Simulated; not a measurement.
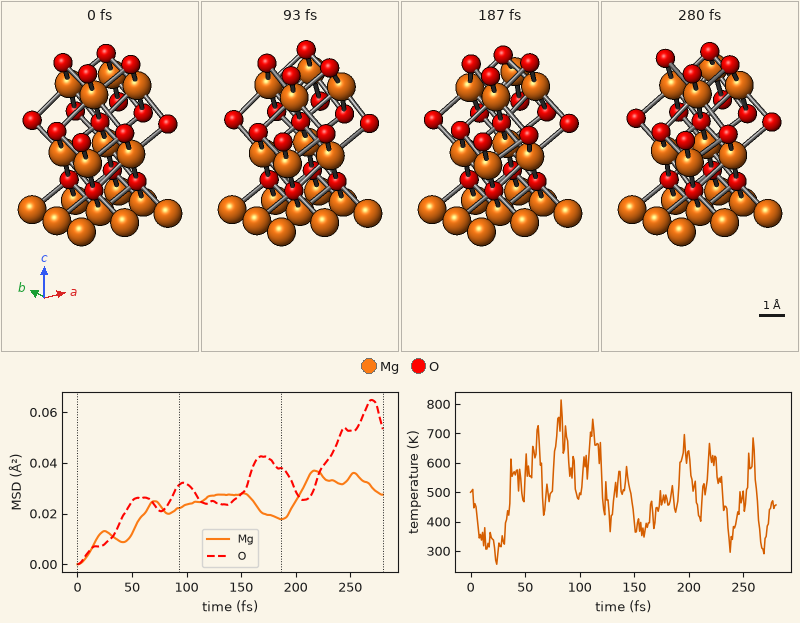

First-principles dynamics of a slab of MgO(111) (24 atoms in the cell), 280 fs long. Frames and the history of the run. The picture is a ball-and-stick view of the simulation cell, with the vacuum cut short, seen slightly off an axis. Bonds to atoms that aren't drawn are left out.

Method: DFT PBE, scalar-relativistic, plane waves, PAW. Settings: plane-wave cutoff 420 eV; k-point mesh 2 × 2 × 1; Fermi-Dirac smearing 0.05 eV; 8 atoms held fixed; Langevin thermostat (NVT); set temperature 500 K; time step 1 fs; friction 0.05 per fs.

**Describe the run.**

Over the second half the temperature averages 478 K (spread ±89 K). The potential energy in the second half lies on average 42.4 meV per atom above the first frame. In the second half of the run the atoms are, in the root-mean-square, this far from where they began (common drift taken out): O 0.20 Å, Mg 0.17 Å. That is small against the typical shortest distance between atoms in the first frame, about 2.0 Å: the atoms vibrate about their sites and the arrangement holds.

Limits of the set-up: the k-point mesh may be coarse for a cell with partly filled bands.

PAW datasets: the set soft_1.

A run of the PBE dynamics calculation behind this (24 atoms in its input) took 20 min on 2 threads of Intel Xeon Platinum 8259CL (Skylake/Cascade Lake), with a peak memory of 1.1 GiB. The command was `dft run input.yaml --threads 2 --pin off --max-ram 5120MiB --backend cpu --events-out ev --progress --plain --runs-dir out`. The host was shared, and the program was a development build.
